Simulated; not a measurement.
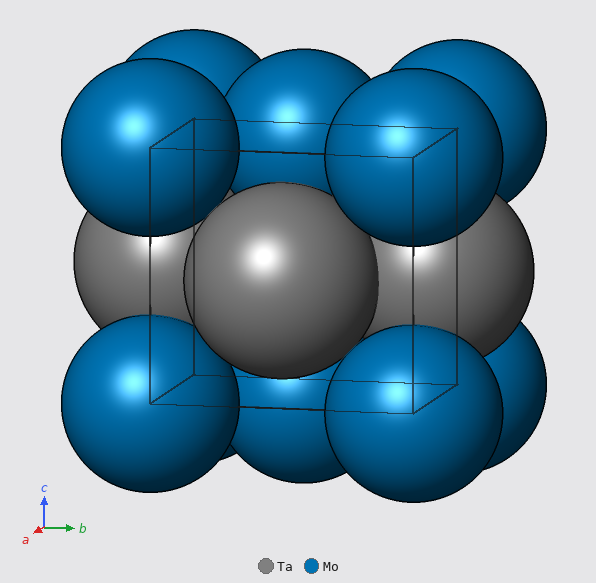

A space-filling rendering, viewed slightly off an axis. The lines enclose the conventional unit cell; boundary atoms appear with their images. Cell: a = 3.22 Å, b = 4.65 Å, c = 4.45 Å, α = 90.00°, β = 90.00°, γ = 90.00°.

Origin of the cell: a structure listed in the Materials Project. Earlier steps of the study may have refined or changed the cell and positions. A calculation with the program used it as input.

> What is this?

Formula: TaMo. It belongs to space group Cmmm (No. 65) and has a base-centred orthorhombic lattice. With Z = 2, the cell contains 2 Ta, 2 Mo. About every Ta there are four Mo and four Ta in a cubic arrangement (about 2.7 Å to Mo, 2.8 Å to Ta). Mo sits among four Ta and four Mo in a cubic arrangement (about 2.7 Å to Ta, 2.8 Å to Mo). Not all metal-metal contacts are counted.

Level of theory: DFT r2SCAN, scalar-relativistic, plane waves, PAW. Settings were wavefunction cutoff 500 eV, k-points about 0.15 Å⁻¹ apart, Gaussian smearing of 0.1 eV, no spin polarisation.

> Predict the gap.

A metal: bands cross the Fermi level.

> List the Bader charges.

Ta +0.34 e; Mo -0.34 e.

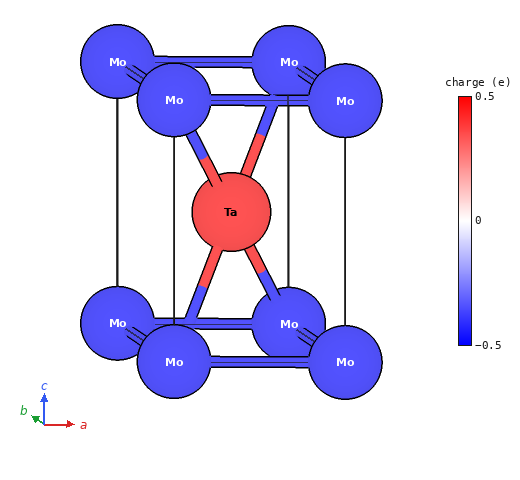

The atoms coloured by those charges. The run's cell of 2 atoms is drawn, so axes and origin can differ from the first picture.

> Is this the optimised geometry for these settings?

Yes. All forces vanish to within 0.01 eV/Å. The pressure is 0.0 GPa, close to zero.

Run time: the r2SCAN single point behind this (2 atoms in its input) took 98 s of wall time on one thread (processor not recorded). The program was a development build.
